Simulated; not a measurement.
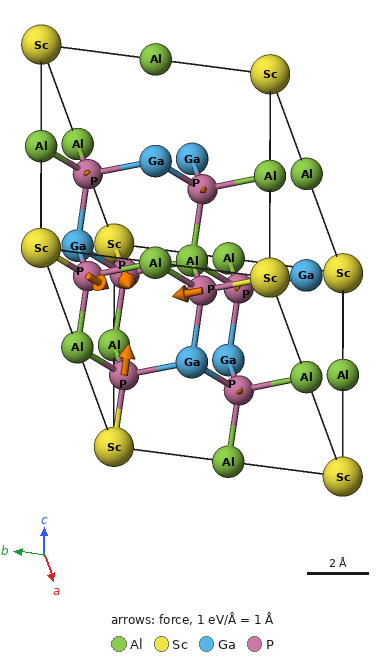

Starting geometry of a defect cell of composition ScAl₄Ga₃P₈ (coarse preliminary run) with the computed forces as orange arrows. Style: ball-and-stick. Shown: the cell of the calculation, from a free direction.

Case: Sc on a Ga site (a), charge +0, atoms relaxed at the host's cell.

Theory: DFT PBE, scalar-relativistic, plane waves, PAW.

Input file:
```yaml
crystal:
  lattice:
    - [3.8960751457, 3.8960751457, -5.5019999399]
    - [-3.8960751457, 3.8960751457, 5.5019999399]
    - [3.8960751457, -3.8960751457, 5.5019999399]
  atoms:
    - { symbol: Al, position: [0.5, 0.5, 0.5] }
    - { symbol: Al, position: [0.5, 0.0, 0.0] }
    - { symbol: Al, position: [0.0, 0.0, 0.5] }
    - { symbol: Al, position: [0.0, 0.5, 0.0] }
    - { symbol: Sc, position: [0.0, 0.0, 0.0] }
    - { symbol: Ga, position: [0.0, 0.5, 0.5] }
    - { symbol: Ga, position: [0.5, 0.5, 0.0] }
    - { symbol: Ga, position: [0.5, 0.0, 0.5] }
    - { symbol: P, position: [0.75, 0.3755782768, 0.6255782768] }
    - { symbol: P, position: [0.75, 0.8755782768, 0.1255782768] }
    - { symbol: P, position: [0.25, 0.8755782768, 0.6255782768] }
    - { symbol: P, position: [0.25, 0.3755782768, 0.1255782768] }
    - { symbol: P, position: [0.25, 0.3744217232, 0.6244217232] }
    - { symbol: P, position: [0.25, 0.8744217232, 0.1244217232] }
    - { symbol: P, position: [0.75, 0.8744217232, 0.6244217232] }
    - { symbol: P, position: [0.75, 0.3744217232, 0.1244217232] }
  host:
    lattice:
      - [3.8960751457, 0.0, 0.0]
      - [0.0, 3.8960751457, 0.0]
      - [0.0, 0.0, 5.5019999399]
    atoms:
      - { symbol: Al, position: [0.5, 0.5, 0.5] }
      - { symbol: Ga, position: [0.0, 0.0, 0.0] }
      - { symbol: P, position: [0.0, 0.5, 0.2511565535] }
      - { symbol: P, position: [0.5, 0.0, 0.7488434465] }
basis:
  ecutwfc: 420
  xc_grid: 2
kpoints:
  mp_grid: { grid: [1, 1, 1], shift: [0.0, 0.0, 0.0] }
hamiltonian:
  xc: pbe
scf:
  occupations: { method: gaussian, width: 0.01 }
output:
  forces: true
  stress: false
  eigenvalues: true
  charged_corrections:
    defect_position: [0.0, 0.0, 0.0]
    epsilon: [[11.5754, 0.0, 0.0], [0.0, 11.5754, 0.0], [0.0, 0.0, 11.6347]]
relax:
  adjacent_minimum: "off"
  f_tol: 0.025
  max_steps: 45
```

Command:
```bash
dft run input.yaml --threads 4 --pin off --max-ram 8192MiB --backend cpu --events-out ev --progress --plain --runs-dir out
```

Question: Is this structure relaxed? If not, where do the atoms go?

Answer: It isn't relaxed: the largest force vector, on P atoms, is 1.08 eV/Å. The final displacements follow the starting forces only in part (cosine between the two patterns 0.38). The largest moves, 0.19 Å, are those of Ga7 and Ga8. Ga8 goes along [0 1 1]. Largest moves by element: Ga 0.19 Å, P 0.15 Å, Al 0.09 Å. Sc stays in place. The cell stays as it was. Near-neighbour distances that change, for instance: Sc5–P10 2.388 → 2.477 Å, Ga7–P13 2.388 → 2.419 Å, Ga7–P10 2.388 → 2.363 Å, Al1–P12 2.381 → 2.359 Å. Among the angles between lasting bonds that change: P10–Ga7–P12 109.3° → 99.8°, P9–Ga6–P11 109.3° → 102.2°, Al1–P13–Al3 109.8° → 116.6°. The energy falls by 0.215 eV per cell of the calculation in 4 geometry steps. Largest force component: 0.88 eV/Å at the start, 0.011 eV/Å at the end.

Limits of the set-up: the periodic images lie only 7.8 Å apart, so the values are limited by the cell's size.

Time and hardware: the PBE relaxation behind this (16 atoms in its input) took 4.8 s on 4 threads of Arm Neoverse V1, with a peak memory of 0.49 GiB. The machine was shared with other jobs. The program was a development build.
